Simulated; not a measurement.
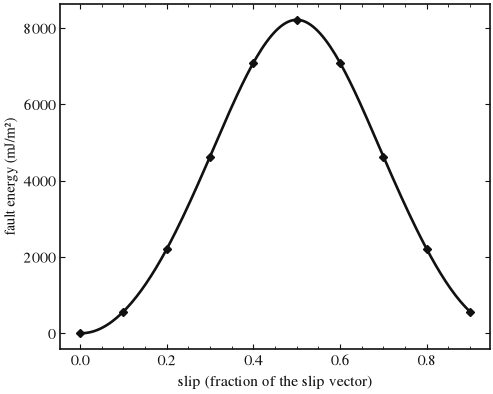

Plotted: fault energy against slip for BN, space group P6_3mc (No. 186).

Structure:
```
CELL_PARAMETERS angstrom
-2.55394 0.00000 0.00000
-1.27697 -2.21178 0.00000
0.00000 0.00000 12.68056
ATOMIC_POSITIONS crystal
B 0.66667 0.66667 0.22904
B 0.66667 0.66667 0.56237
B 0.66667 0.66667 0.89571
B 0.33333 0.33333 0.06237
B 0.33333 0.33333 0.39571
B 0.33333 0.33333 0.72904
N 0.66667 0.66667 0.10423
N 0.66667 0.66667 0.43756
N 0.66667 0.66667 0.77089
N 0.33333 0.33333 0.93756
N 0.33333 0.33333 0.27089
N 0.33333 0.33333 0.60423
```

Method: rigid slide of a crystal across a plane by tilting cell vector c, one fault a cell, unrelaxed, by plane-wave density functional theory with PAW datasets, free energies less that of the undisturbed cell; scalar-relativistic. Level: r2SCAN, no spin polarisation.

| setting | value |
| --- | --- |
| wave cutoff | 500 eV |
| k mesh | 10×10×2 |
| occupations | Gaussian |
| smearing width | 0.05 eV |
| k shift | (0, 0, 0) (mesh steps) |
| start | as given |
| height of the cut | 0 (fraction of cell vector c) |
| slip vector | (1, 0) (multiples of cell vectors a and b) |

The points at slip 0.6, 0.7, 0.8 and 0.9 follow from computed ones by symmetry.

Q: How high is the barrier to slip, and is there a metastable fault?

A: The highest fault energy among the points, a lower bound to the barrier to rigid slip along this vector, is 8210 mJ/m² at slip 0.5; no local minimum, hence no metastable fault, shows among the points.

Q: What does the calculation give for the spacing at cut?

A: 1.58 Å.

Limits of the calculation: reference crystal is not relaxed.

Run times: 6 of the runs behind this (r2SCAN single point; inputs of 12 atoms) took 15 to 46 s of wall time each (median 44 s), on 2 threads of Intel Xeon at 2.5 GHz (Skylake/Cascade Lake). Launch command: `dft run input.yaml --threads 2 --pin off --max-ram 5120MiB --backend cpu --events-out ev --progress --plain --runs-dir out`. The hosts were shared, and the program was a development build.
